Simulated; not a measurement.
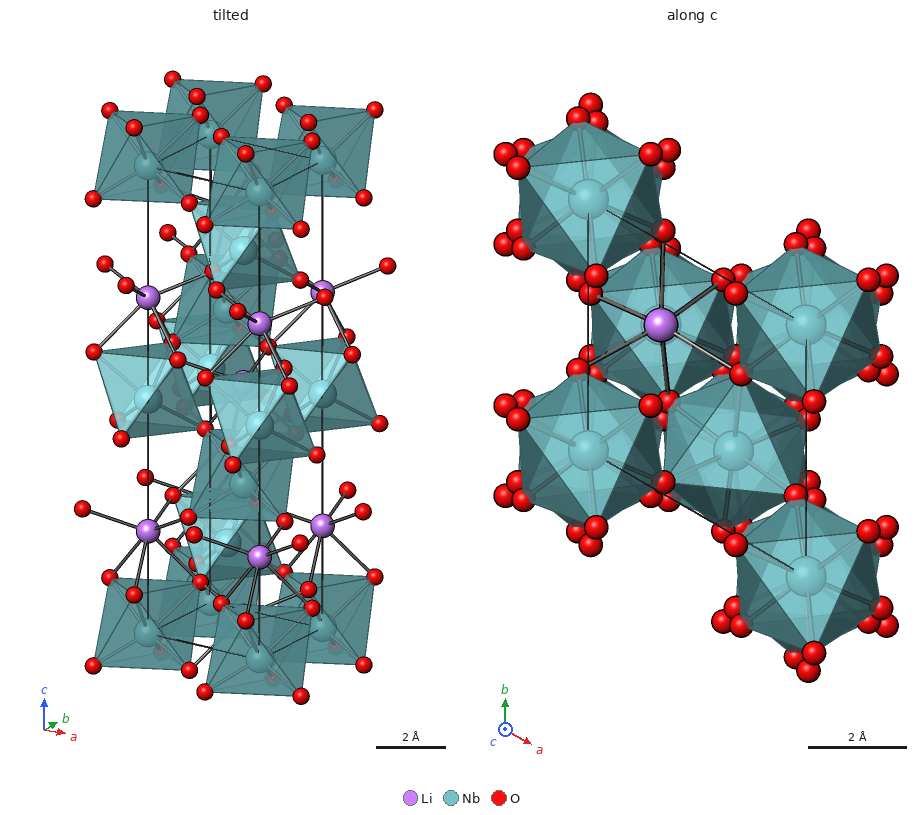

Polyhedral drawing of the structure, looking slightly off an axis and along the c axis. Atoms at the boundary of the conventional unit cell (the box) are drawn once for each face, edge or corner they touch. Some atoms of the next cells are drawn as well. Cell: a = 5.135 Å, b = 5.135 Å, c = 13.825 Å, α = 90.00°, β = 90.00°, γ = 120.00°.

Describe the arrangement of the atoms.

- The solid is LiNbO3.
- The space group is R3c (No. 161); the lattice is rhombohedral (trigonal R).
- The cell comprises 6 formula units: 6 Li, 6 Nb, 18 O.
- The polyhedra are NbO6 octahedra; they share corners.
- Li bonds to six O at about 2.1 to 2.2 Å. Each Nb atom is coordinated by six O in a distorted octahedral arrangement at about 1.9 to 2.1 Å. The O atoms are each bonded to two Li and two Nb (about 2.1 to 2.2 Å to Li, 1.9 to 2.1 Å to Nb).
- The bonds build a three-dimensional framework.

The model was built from a structure based on an entry of the Crystallography Open Database. Earlier steps of the study, as a rule a relaxation of our own, may have changed the cell and positions, so they can lie some per cent off the listed ones. An electronic-structure calculation with the program was run on it.

Timing: a run of the PBEsol single point behind this (10 atoms in its input) took 38 s of wall time on 4 threads of Intel Xeon at 2.5 GHz (Skylake/Cascade Lake), with a peak memory of 0.5 GiB. Command: `dft run input.yaml --threads 4 --pin off --max-ram 10240MiB --backend cpu --events-out ev --progress --plain --runs-dir out`. The host was shared with other jobs. The program was a development build.
